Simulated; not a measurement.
BaSn₂: several calculations on one system

Part 1: A change

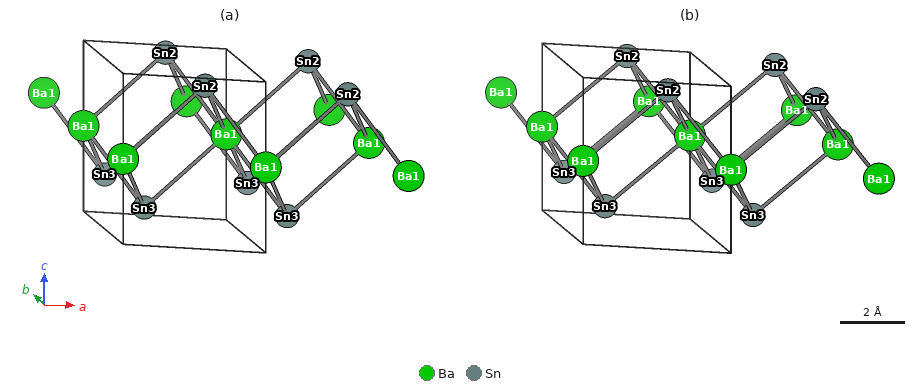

Left: a symmetric starting cell of BaSn₂. Right: the same structure after one change, at the same scale. Style: ball-and-stick. Shown: the cell of the calculation, repeated 2 × 2 × 1 with one cell outlined, slightly off an axis.

All numbers below come from an electronic-structure code, DFT PBEsol, scalar-relativistic, plane waves, PAW. Set-up: plane-wave cutoff 420 eV; k-point mesh 12 × 12 × 8; occupations gaussian; smearing width 0.1 eV; no spin polarisation.

Which change leads from the left to the right?

Answer. The cell is strained by −2.4 % along c and +3.6 % across it (volume +4.8 %) and the Sn atoms are displaced by 0.04 Å relative to the cell: Sn3 0.04 Å along +c. No relaxation follows. The starting cell wasn't computed here and needn't be at equilibrium, so the pressure needn't be due to the change alone.

What does the change do?

Answer. The pressure is −2.1 GPa (not all of it need come from the change, since the unchanged cell can be under pressure at this level too). The principal stresses (compression positive) are −1.3 GPa along c and −2.5 GPa across it. The largest forces, 0.2 eV/Å, act on Sn2 and Sn3; on Sn2 it points along +c. The forces point straight back along the displacements (cosine −1.00). Some distances before and after: Sn–Sn 2.919 → 3.026 Å, Ba–Sn 3.473 → 3.494 Å. The space group stays P-3m1 (No. 164).

Part 2: A change

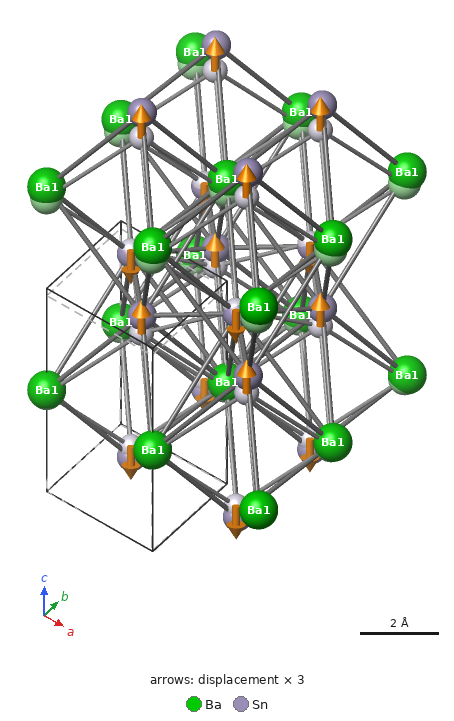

A symmetric starting cell of BaSn2, drawn pale, and a changed version of it, drawn solid. The orange arrows show how the atoms are displaced (without the part that the change of the cell carries along), magnified 3 times. Besides, the cell is strained by +3.7 % along c and +0.7 % across it (volume +5.3 %). Style: ball-and-stick. Shown: the cell of the calculation, repeated 2 × 2 × 2 with one cell outlined, from a free direction.

Method: DFT PBEsol, scalar-relativistic, plane waves, PAW. Settings: plane-wave cutoff 420 eV; k-point mesh 12 × 12 × 8; occupations gaussian; smearing width 0.1 eV; no spin polarisation.

> Describe the displacements and the computed response.

The Sn atoms are displaced by 0.32 Å relative to the cell. No relaxation follows. The starting cell wasn't computed here and needn't be at equilibrium, so the pressure needn't be due to the change alone. The pressure is 0.0 GPa (not all of it need come from the change, since the unchanged cell can be under pressure at this level too). The principal stresses (compression positive) are −3.9 GPa along c and 2.0 GPa across it. The largest forces, 1 eV/Å, act on 2 Sn atoms of the calculation's cell. The forces point straight back along the displacements (cosine −1.00). Among the bonded contacts that change: Ba–Sn 3.473 → 3.753 Å, Sn–Sn 2.919 → 2.761 Å, Ba–Sn 4.290 → 4.154 Å. The space group stays P-3m1 (No. 164).

Part 3: Distortion

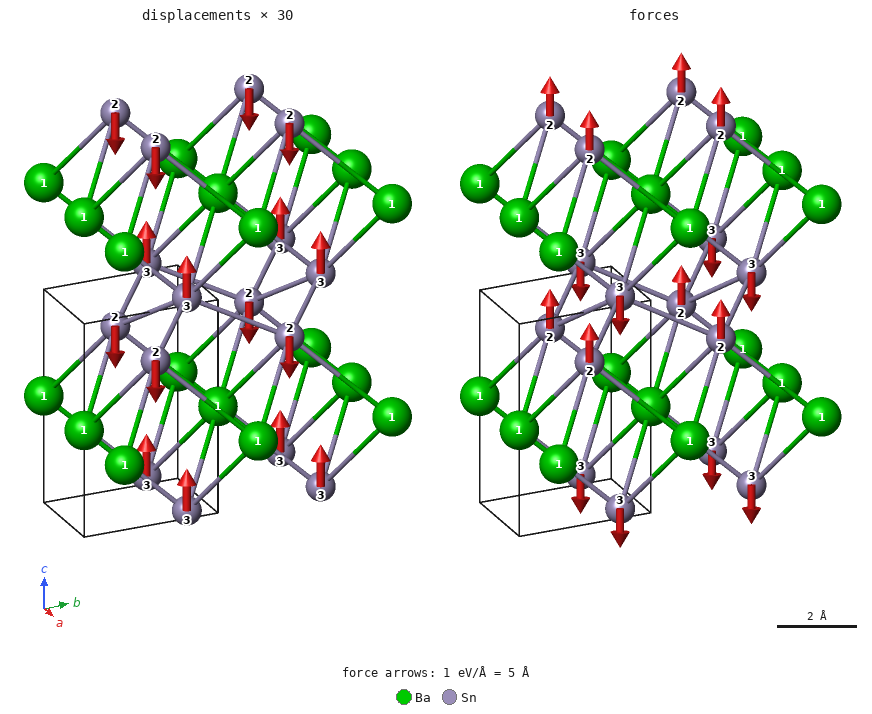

Left: a symmetric starting cell of BaSn$_{2}$, with red arrows for the displacements applied to it (without the part that the change of the cell carries along). Right: the displaced structure with the computed forces. Besides, the cell is strained by −0.4 % along c and −1.9 % across it (volume −4.0 %). The picture is a ball-and-stick view of the cell of the calculation, repeated 2 × 2 × 2 with one cell outlined, seen slightly off an axis.

Method: DFT PBEsol, scalar-relativistic, plane waves, PAW. Settings: plane-wave cutoff 420 eV; k-point mesh 12 × 12 × 8; occupations gaussian; smearing width 0.1 eV; no spin polarisation.

**Where do the forces point?**

The Sn atoms are displaced by 0.04 Å relative to the cell: Sn3 0.04 Å along +c. No relaxation follows. The starting cell wasn't computed here and needn't be at equilibrium, so the pressure needn't be due to the change alone. The pressure is 1.6 GPa (not all of it need come from the change, since the unchanged cell can be under pressure at this level too). The principal stresses (compression positive) are 0.4 GPa along c and 2.2 GPa across it. The largest forces, 0.2 eV/Å, act on Sn2 and Sn3; on Sn2 it points along +c. The forces point straight back along the displacements (cosine −1.00). Among the bonded contacts that change: Ba–Sn 3.473 → 3.406 Å, Sn–Sn 2.919 → 2.901 Å. The space group stays P-3m1 (No. 164).

Part 4: Distortion

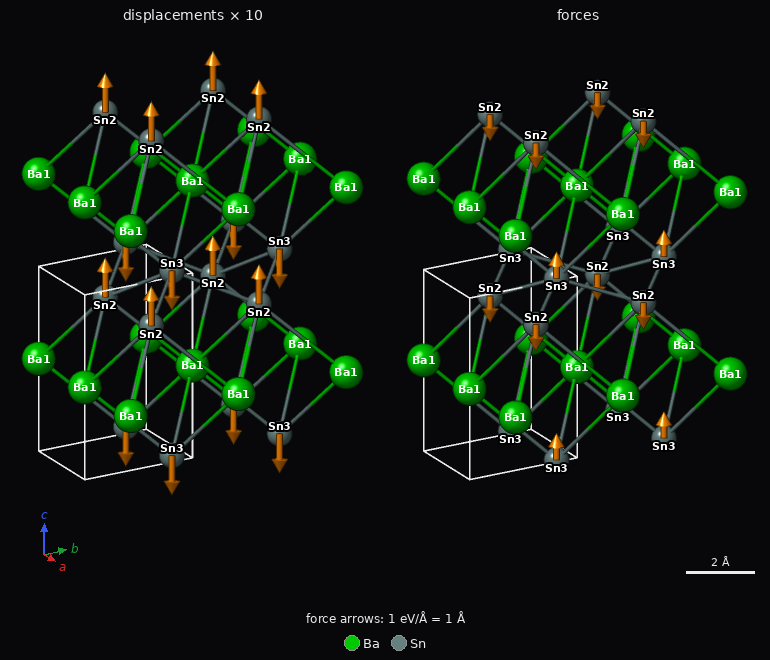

Left: a symmetric starting cell of BaSn₂, with orange arrows for the displacements applied to it (without the part that the change of the cell carries along). Right: the displaced structure with the computed forces. Besides, the cell is strained by −1.8 % along c and −0.3 % across it (volume −2.3 %). The picture is a ball-and-stick view of the cell of the calculation, repeated 2 × 2 × 2 with one cell outlined, seen slightly off an axis.

Level of theory: DFT PBEsol, scalar-relativistic, plane waves, PAW. Set-up: plane-wave cutoff 420 eV; k-point mesh 12 × 12 × 8; occupations gaussian; smearing width 0.1 eV; no spin polarisation.

### Where do the forces point?

The Sn atoms are displaced by 0.12 Å relative to the cell: Sn3 0.12 Å along −c. No relaxation follows. The starting cell wasn't computed here and needn't be at equilibrium, so the pressure needn't be due to the change alone. Near-neighbour distances before and after: Sn–Sn 2.919 → 2.821 Å, Ba–Sn 3.473 → 3.520 Å. The space group stays P-3m1 (No. 164). The pressure is 1.3 GPa (not all of it need come from the change, since the unchanged cell can be under pressure at this level too). The principal stresses (compression positive) are 0.2 GPa along c and 1.8 GPa across it. The largest forces, 0.82 eV/Å, act on Sn2 and Sn3; on Sn2 it points along −c. The forces point straight back along the displacements (cosine −1.00).

Timing: 4 timed runs behind this (PBEsol single point; inputs of 3 atoms) took 40 to 51 s of wall time each, on one thread (processor not recorded). Launch command: `dft run input.yaml --threads 1 --pin off --max-ram 1331MiB --backend cpu --events-out ev --progress --plain --runs-dir out`. The program was a development build.
